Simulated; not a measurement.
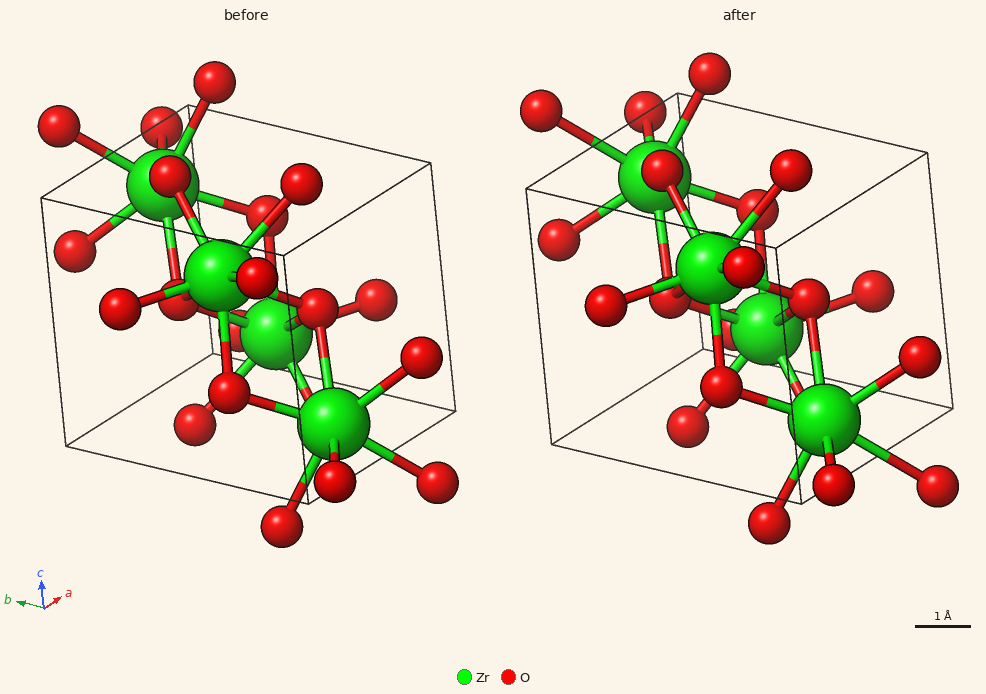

Left: a crystal of ZrO$_{2}$ (built on the database structure type) at its r2SCAN-relaxed geometry. Right: the same structure after one change, at the same scale. Style: ball-and-stick. Shown: the cell of the calculation, from a free direction.

All numbers below come from an electronic-structure code, DFT, r2SCAN, plane waves, PAW. Settings: plane-wave cutoff 500 eV; k-point mesh 6 × 6 × 6; occupations fixed; no spin polarisation.

**What was changed?**

All lengths are scaled by +3.0 % (volume +9.3 %). The atoms were relaxed with r2SCAN under that strain, and this is a single point on that geometry.

**What does the change do?**

Near-neighbour distances before and after: O–Zr 2.262 → 2.328 to 2.515 Å, O–Zr 2.067 → 2.142 Å, O–Zr 2.163 → 2.139 to 2.195 Å, O–Zr 2.054 → 2.068 Å. The space group stays P2_1/c (No. 14). The energy rises by 54.5 meV per atom. Pressure: 0.0 GPa before, −13.8 GPa after. The principal stresses (compression positive) are −11.2 GPa along [1 0 −2], −15.0 GPa along [2 0 1], −15.3 GPa along b. The forces stay under 0.01 eV/Å. The band gap goes from 4.16 to 4.31 eV.

Of two timed runs behind this (r2SCAN single point; inputs of 12 atoms), the shorter needed 6.7 s of wall time and the longer 7.3 s, on one NVIDIA H100 GPU, with 2 threads of AMD EPYC 7R13 (Zen 3). The hosts were shared, and the program was a development build.
